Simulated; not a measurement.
## GW calculation of MgS

System: MgS (Fm-3m, 2 atoms in the cell).
Method: G0W0 on PBE, plane waves, PAW, no spin polarisation.

The structure derives from an entry of the Crystallography Open Database. The geometry comes from this level: r2SCAN (a point of a series of strains).

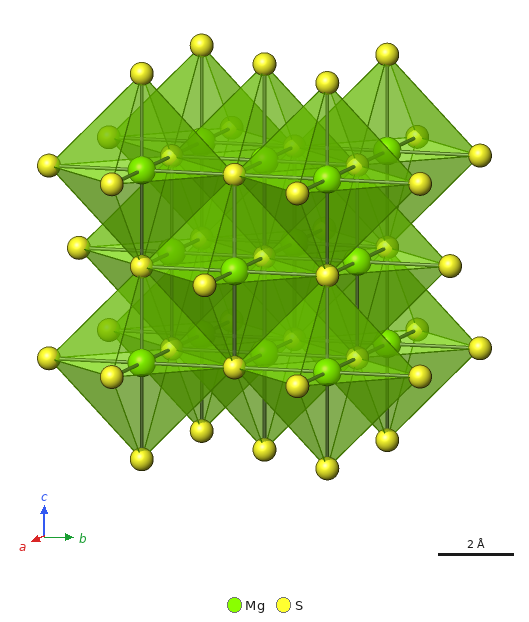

The input geometry (polyhedral view of the cell 4 times as large as that of the calculation, set on its symmetry axes, seen slightly off an axis; polyhedra are completed across the faces of the cell).

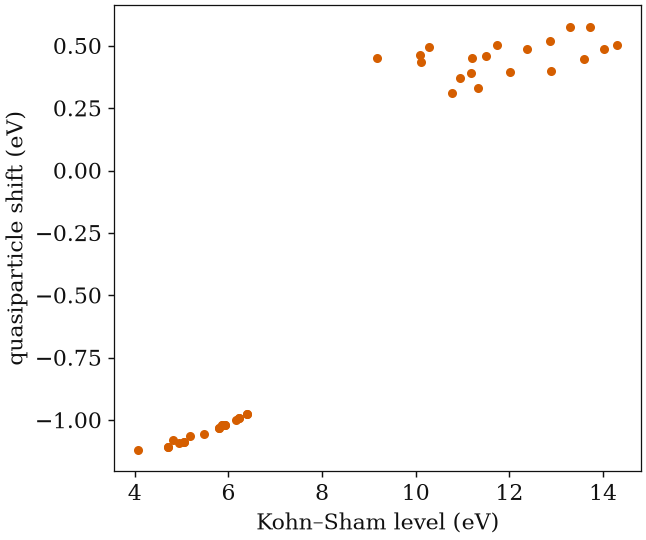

Quasiparticle corrections (linearised) against the Kohn–Sham levels, for the bands and k-points computed. On this mesh the gap goes from 2.79 to 4.20 eV.

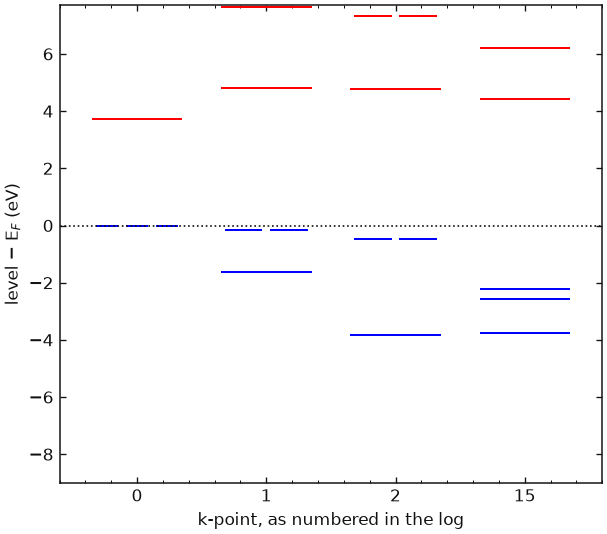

Kohn–Sham levels near the Fermi level (dotted) at the few k-points that the log prints; levels within 0.02 eV of each other stand side by side. Among these points the highest filled and lowest empty levels are 3.72 eV apart; the gap on the full mesh, 2.79 eV, has an edge at a point that isn't printed.

The input that produced these results follows, with the program's output.

Input file:
```yaml
crystal:
  lattice:
    - [0.0, 2.6015177399, 2.6015177399]
    - [2.6015177399, 0.0, 2.6015177399]
    - [2.6015177399, 2.6015177399, 0.0]
  atoms:
    - { symbol: Mg, position: [0.0, 0.0, 0.0] }
    - { symbol: S, position: [0.5, 0.5, 0.5] }
kpoints:
  mp_grid: { grid: [6, 6, 6] }
hamiltonian:
  xc: pbe
scf:
  occupations: { method: fixed }
gw:
  n_empty_bands: 146
  ecut_chi: 150
  qp_bands: [v2, c2]
  qp_kpoints: band_edges
  screening: { model: contour_deformation }
```

Command:
```bash
dft run input.yaml --threads 4 --pin off --max-ram 5529MiB --backend cpu --events-out ev --progress --plain --runs-dir out
```

The program's output:
```
Engine: dft, aarch64-unknown-linux-gnu
Pseudopotentials: kind: paw
Pseudopotential: Mg, paw, valence charge 10, recommended cutoff 420 eV (normal), Mg.paw
Pseudopotential: S, paw, valence charge 6, recommended cutoff 420 eV (normal), S.paw
Functional definition: PBE
  parameter kappa = 0.804
  parameter beta = 0.06672455060314922
  exchange = pbe_x(kappa = kappa, mu = beta*pi^2/3)
  correlation = pbe_c(beta = beta)
Crystal: 2 atoms, lattice volume = 35.214 Å³
Basis set: ecut = 420 eV, 701 PW (Γ)
Bands: 12, of which v1, the nominal top of the filled ones, is band 8 counted from 1 (7 counted from 0)
Symmetry: 48 space group operations
Space group: Fm-3m (ITA 225), of the structure as read, at distance tolerance 3.3e-5 Å
k-points: 16 of 216
Non-local potential: Mg, projectors of the file, l = 0: 3, l = 1: 2, l = 2: 1
Non-local potential: S, projectors of the file, l = 0: 2, l = 1: 2, l = 2: 2
PAW form: soft (Blöchl's): semilocal exchange-correlation on the pseudo side does not see the compensation charge
PAW one-centre angular grid: Mg, 110 points (default); XC on 64 Gauss nodes
PAW one-centre angular grid: S, 110 points (default); XC on 64 Gauss nodes
Initial density: superposition of atomic densities (neutral atoms: chi_scale 0, normalization atom), corrected by the library's trained network
Initial wavefunctions: pseudopotential atomic-orbital guess
Functional: x = pbe(κ = 0.804, μ = 0.2195149727645171), c = pbe(β = 0.06672455060314922)
SCF iter   1: F=—  HF=-2828.744378 eV  |F-HF|=—  |Δ(HF+E_count)|=         —  Δρ=3.70e-4  dr2=2.43e-5  ethr=1.77e-3  ⟨swp⟩=5.4  Hψ=1028  notcnv=0  defer=25
preconditioner: auto → none  [insulator: Δε(μ)=2.783 eV  Ē_g=11.750 eV  n_scr=8 (ndim 8)  ℏωp=17.7 eV  f_vac=0.000  ε∞_Penn≈3.3]
SCF iter   2: F=—  HF=-2828.744172 eV  |F-HF|=—  |Δ(HF+E_count)|=   2.06e-4  Δρ=3.19e-4  dr2=4.94e-5  ethr=1.52e-7  ⟨swp⟩=3.0  Hψ=521  notcnv=0  defer=28
SCF iter   3: F=—  HF=-2828.744172 eV  |F-HF|=—  |Δ(HF+E_count)|=   3.75e-7  Δρ=1.42e-4  dr2=5.15e-6  ethr=1.52e-7  ⟨swp⟩=2.0  Hψ=251  notcnv=0  defer=29
SCF iter   4: F=—  HF=-2828.744191 eV  |F-HF|=—  |Δ(HF+E_count)|=   1.87e-5  Δρ=7.86e-5  dr2=3.22e-6  ethr=3.22e-8  ⟨swp⟩=2.0  Hψ=256  notcnv=0  defer=30
SCF iter   5: F=—  HF=-2828.744190 eV  |F-HF|=—  |Δ(HF+E_count)|=   9.01e-7  Δρ=3.78e-5  dr2=7.90e-7  ethr=2.01e-8  ⟨swp⟩=1.1  Hψ=196  notcnv=0  defer=29
SCF iter   6: F=-2828.744189 eV  HF=-2828.744190 eV  |F-HF|=4.88e-8  |Δ(HF+E_count)|=   2.60e-7  Δρ=1.09e-5  dr2=6.65e-8  ethr=6.25e-10  ⟨swp⟩=4.9  Hψ=822  notcnv=0
SCF 1 converged in 6 iterations: F = -2828.744189 eV  dr2 = 6.65e-8
  greatest PAW one-centre occupation: 1.000 electrons in one spin orbital (limit 2), on the Mg atom at site 0 (counted from 0), in its partial waves of l = 0
NSCF: frozen V_eff on 16 k-points
G₀W₀ screening: q 1/16
G₀W₀ screening: q 2/16 (q-point 6)
G₀W₀ screening: q 3/16 (q-point 7)
G₀W₀ screening: q 4/16 (q-point 8)
G₀W₀ screening: q 5/16 (q-point 11)
G₀W₀ screening: q 6/16 (q-point 14)
G₀W₀ screening: q 7/16 (q-point 15)
G₀W₀ screening: q 8/16 (q-point 9)
G₀W₀ screening: q 9/16 (q-point 12)
G₀W₀ screening: q 10/16 (q-point 16)
G₀W₀ screening: q 11/16 (q-point 2)
G₀W₀ screening: q 12/16 (q-point 3)
G₀W₀ screening: q 13/16 (q-point 5)
G₀W₀ screening: q 14/16 (q-point 10)
G₀W₀ screening: q 15/16 (q-point 4)
G₀W₀ screening: q 16/16 (q-point 13)
G₀W₀ self-energy: k 1/10
G₀W₀ self-energy: k 2/10
G₀W₀ self-energy: k 3/10
G₀W₀ self-energy: k 4/10
G₀W₀ self-energy: k 5/10
G₀W₀ self-energy: k 6/10
G₀W₀ self-energy: k 7/10
G₀W₀ self-energy: k 8/10
G₀W₀ self-energy: k 9/10
G₀W₀ self-energy: k 10/10
NSCF: frozen V_eff on 1 k-points
NSCF: frozen V_eff on 1 k-points
SCF converged after 6 iterations
Free energy (F): -2828.744189 eV
Harris-Foulkes:  -2828.744190 eV  (|F-HF|=4.88e-8)
Internal energy: -2828.744189 eV  (E = F + TS)
E sigma→0 (E₀):  -2828.744189 eV
Fermi energy:    6.392875 eV
--- Per-component energies (eV) ---
  E_band       = -331.785781
  E_kinetic    = 185.314468
  E_local      = -1665.859817  (includes V_loc(G=0)·N_el)
  E_nonlocal   = 123.406474
  E_hartree    = 593.018844
  E_xc         = -127.753179
  E_vxc        = -127.047093  (∫ρ·V_xc dr)
  E_paw        = -893.077895  (= ΣΔE_a)
  E_vpaw       = -33.636704  (= ΣTr[D̂ρ^β])
  E_aug_tail   = -0.000002  (compensation charges beyond the density's cutoff)
  E_ewald      = -1043.793083
  E_smearing   = -0.000000  (= −TS)
  E_closure    = -0.000000  (closes the sum)
  Σ components = -2828.744189   (vs F -2828.744189, Δ=0.00e0)
--- Band table (eV; the first three rows and the last of 16) ---
  k-point 0: bands = ["-68.3298", "-35.0815", "-35.0815", "-35.0815", "-6.2739", "6.3929", "6.3929", "6.3929", "10.1154", "14.3079", "14.3079", "14.3079"]
  k-point 1: bands = ["-68.3298", "-35.0831", "-35.0817", "-35.0817", "-6.0085", "4.7671", "6.2241", "6.2241", "11.2098", "14.0271", "14.5707", "14.5707"]
  k-point 2: bands = ["-68.3296", "-35.0864", "-35.0821", "-35.0821", "-5.3687", "2.5564", "5.9316", "5.9316", "11.1755", "13.7113", "13.7113", "15.7386"]
  k-point 15: bands = ["-68.3294", "-35.0865", "-35.0848", "-35.0840", "-4.5624", "2.6508", "3.8196", "4.1843", "10.8082", "12.5975", "15.5323", "16.1634"]
--- G₀W₀: contour deformation, 6 samples at zero and on the imaginary axis and 2 off it, 216 q-points, 146 empty bands' worth ---
  eigenvalues of the whole cell's RPA ε∞ on this k-mesh (on a slab, of 1 + 4πα/V) = 5.2185, 5.2185, 5.2185; static W/v taken at q = 0 is 0.191626
  bands read: the sum over 154 bands ends inside a degenerate multiplet in 2 slots, whose members it reads at an even weight; the widest, k=2: bands 154 to 155 (counted from 1) at 1/2 each
  gw.qp_kpoints: band_edges: 10 of 16 stored k-points solved, in 1 pass; an edge of the gap read off the rows below is read off those points alone
    valence top: of the k-points left out ik 7 came nearest to being solved in a further pass, in band 8 (counted from 1, as in the quasiparticle table): it holds the edge there only if its correction is more favourable than any solved in that band by at least 0.620 eV; those differ by 0.127 eV
    conduction bottom: of the k-points left out ik 15 came nearest to being solved in a further pass, in band 9 (counted from 1, as in the quasiparticle table): it holds the edge there only if its correction is more favourable than any solved in that band by at least 1.548 eV; those differ by 0.130 eV
    ik  band        ε_KS         Σx   Σc(E_QP)       V_xc       Z   E_QP_lin       E_QP  E_QP is
     0     7      6.3929   -18.3782     1.9038   -15.5083  0.7743     5.4171     5.4267  root
     0     8      6.3929   -18.3782     1.9038   -15.5083  0.7743     5.4171     5.4267  root
     0     9     10.1154    -8.5036    -4.0936   -13.0302  0.8061    10.5500    10.5484  root
     0    10     14.3079    -4.6160    -4.5611    -9.6779  0.7961    14.8119    14.8087  root
     1     7      6.2241   -18.2309     1.9496   -15.2998  0.7735     5.2324     5.2426  root
     1     8      6.2241   -18.2309     1.9496   -15.2998  0.7735     5.2324     5.2426  root
     1     9     11.2098    -8.1619    -4.1983   -12.8081  0.8011    11.6597    11.6578  root
     1    10     14.0271    -5.6851    -4.6086   -10.7758  0.7897    14.5123    14.5092  root
     2     7      5.9316   -18.0423     2.0411   -14.9924  0.7719     4.9115     4.9229  root
     2     8      5.9316   -18.0423     2.0411   -14.9924  0.7719     4.9115     4.9229  root
     2     9     11.1755    -6.3264    -4.0885   -10.8050  0.8083    11.5669    11.5655  root
     2    10     13.7113    -5.5981    -4.5715   -10.7422  0.7919    14.2885    14.2839  root
     3     7      5.8028   -17.9780     2.0826   -14.8745  0.7711     4.7702     4.7820  root
     3     8      5.8028   -17.9780     2.0826   -14.8745  0.7711     4.7702     4.7820  root
     3     9     10.9393    -6.1808    -4.0094   -10.5614  0.8102    11.3117    11.3105  root
     3    10     13.2842    -5.7374    -4.4794   -10.7893  0.7952    13.8608    13.8567  root
     4     7      5.8638   -17.9975     2.0506   -14.9377  0.7719     4.8432     4.8546  root
     4     8      5.8638   -17.9975     2.0506   -14.9377  0.7719     4.8432     4.8546  root
     4     9     11.7253    -8.7708    -4.3055   -13.5776  0.7947    12.2291    12.2266  root
     4    10     12.8850    -4.3964    -4.2966    -9.0919  0.8059    13.2857    13.2840  root
     6     7      4.8089   -17.2616     2.3173   -13.8781  0.7655     3.7274     3.7428  root
     6     8      5.4747   -17.8119     2.1736   -14.5964  0.7693     4.4198     4.4328  root
     6     9     11.4914    -6.1163    -4.1585   -10.7304  0.8057    11.9490    11.9470  root
     6    10     12.8587    -6.7562    -4.4423   -11.7125  0.7930    13.3759    13.3727  root
     8     7      5.1863   -17.4379     2.2205   -14.1669  0.7684     4.1218     4.1357  root
     8     8      6.1670   -18.1700     1.9647   -15.2174  0.7731     5.1687     5.1792  root
     8     9     12.3789    -7.6678    -4.4406   -12.5940  0.7944    12.8672    12.8645  root
     8    10     13.5883    -5.5705    -4.4624   -10.4776  0.7942    14.0355    14.0330  root
     9     7      5.0483   -17.7132     2.3174   -14.3241  0.7663     3.9618     3.9767  root
     9     8      5.0483   -17.7132     2.3174   -14.3241  0.7663     3.9618     3.9767  root
     9     9     10.2852    -6.8370    -4.0080   -11.3361  0.8078    10.7785    10.7764  root
     9    10     11.3313    -4.4973    -3.9892    -8.8182  0.8137    11.6639    11.6629  root
    10     7      4.0780   -17.0292     2.5538   -13.3753  0.7588     2.9589     2.9779  root
    10     8      4.9406   -17.6800     2.3495   -14.2519  0.7655     3.8466     3.8620  root
    10     9     10.0929    -6.6597    -3.9297   -11.0506  0.8094    10.5560    10.5542  root
    10    10     12.0168    -5.4753    -4.1444   -10.0143  0.8048    12.4129    12.4113  root
    12     7      4.7144   -17.6577     2.4282   -14.1358  0.7636     3.6042     3.6207  root
    12     8      4.7144   -17.6577     2.4282   -14.1358  0.7636     3.6042     3.6207  root
    12     9      9.1814    -6.8576    -3.7801   -11.0876  0.8122     9.6329     9.6313  root
    12    10     10.7768    -4.5658    -3.8795    -8.7552  0.8159    11.0876    11.0867  root
```

Results in brief:

| quantity | value |
| --- | --- |
| outcome | converged |
| space group (tolerance 0.01 Å) | Fm-3m (225) |
| electrons treated | 16 |
| free energy | −2828.7442 eV |
| Fermi energy | 6.393 eV |
| gap on the k-point mesh | 2.79 eV |
| quasiparticle gap on the mesh | 4.20 eV |
| hardware | 4 threads of Arm Neoverse V2, 24 GiB of memory available, shared host |
| wall time | 22 s (CPU time 82 s) |
| peak memory | 0.39 GiB |

The GW levels are not extrapolated in basis or mesh.
